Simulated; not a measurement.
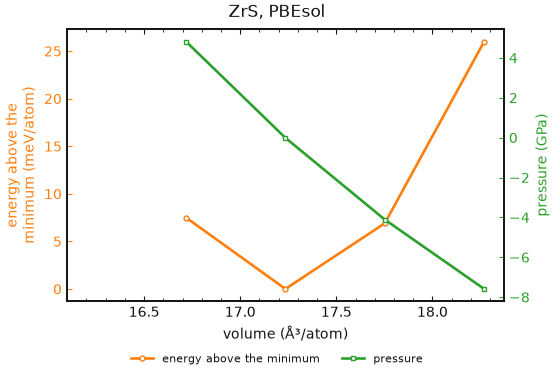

Plotted: energy above the minimum and pressure against volume for ZrS, space group Fm-3m (No. 225).

Cell as given: a = 3.653 Å, b = 3.653 Å, c = 3.653 Å, α = 60.00°, β = 60.00°, γ = 60.00°; 2 atoms.

Method: third-order Birch-Murnaghan fit to density functional energies at scaled volumes of the given relaxed cell, shape and atoms relaxed at each volume (as far as symmetry leaves them free); energies count from the fitted minimum; plane waves with PAW datasets, Γ-centred k mesh. Level: PBEsol, no spin polarisation.

wave cutoff 420 eV; k mesh 14×14×14; occupations Gaussian; smearing width 0.1 eV.

The point at volume 16.201 Å³/atom is left out of the plot. What does the calculation give there?

| volume (Å³/atom) | energy above the minimum (meV/atom) | pressure (GPa) |
| --- | --- | --- |
| 16.201 | 31.9 | 10.50 |

Run times: 5 of the runs behind this (inputs of 2 atoms) took 4.7 to 8.6 s of wall time each (median 6.2 s), on one thread of Intel Xeon 6975P-C (Granite Rapids) or Intel Xeon Platinum 8259CL (Skylake/Cascade Lake). The hosts were shared, so the times are rough. The program was a development build.
